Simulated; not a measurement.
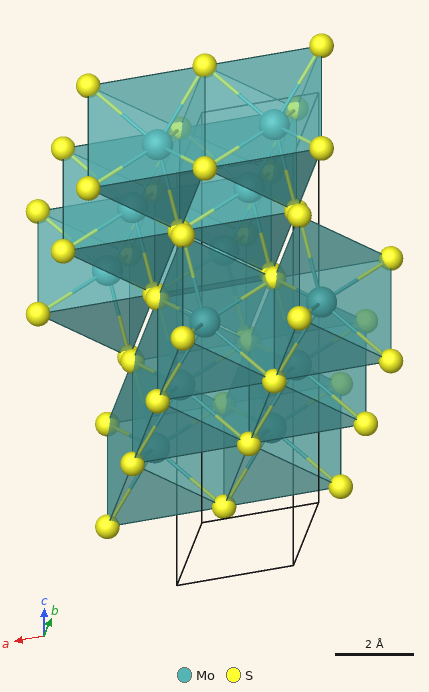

The starting point is solid MoS₂ (built on the measured structure type). A polyhedral model of the cell of the calculation, repeated 2 × 3 × 1 with one cell outlined, seen from a free direction.

Theory: DFT, r2SCAN, plane waves, PAW. (plane-wave cutoff 500 eV; k-point mesh 12 × 12 × 2; occupations fixed; no spin polarisation)

Now this is done to it. The cell is strained by −2.7 % along a and none across it (volume −2.7 %) and the S atoms are displaced by 0.02 Å relative to the cell. No relaxation follows.

> What does the calculation give for the changed structure?

Among the bonded contacts that change: Mo–S 2.403 → 2.387 to 2.406 Å. The space group (tolerance 0.01 Å) goes from P6_3/mmc (No. 194) to Cmcm (No. 63). It costs 14.8 meV per atom. Pressure: 1.2 GPa before, 4.2 GPa after. The principal stresses (compression positive) are 8.3 GPa along a, 2.9 GPa along [1 2 0], 1.4 GPa along c. The largest forces, 0.057 eV/Å, act on 4 S atoms of the calculation's cell.

Drawn alike, the variant:

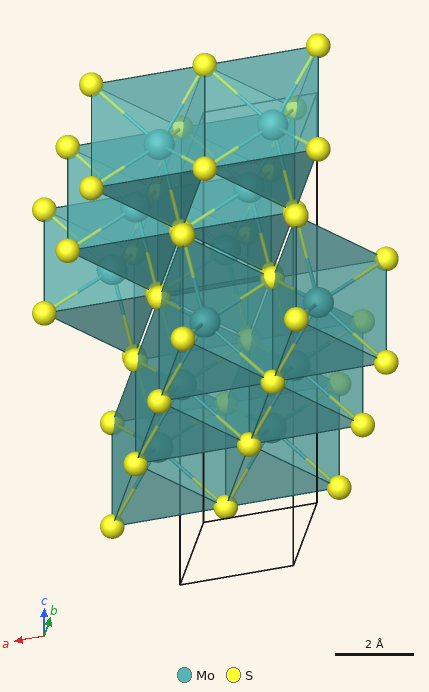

Of two timed runs behind this (r2SCAN single point; inputs of 6 atoms), the shorter needed 6.1 s of wall time and the longer 11 s, on 4 threads of Arm Neoverse V1. Launch command: `dft run input.yaml --threads 4 --pin off --max-ram 4608MiB --backend cpu --events-out ev --progress --plain --runs-dir out`. The hosts were shared, so the times are rough. The program was a development build.
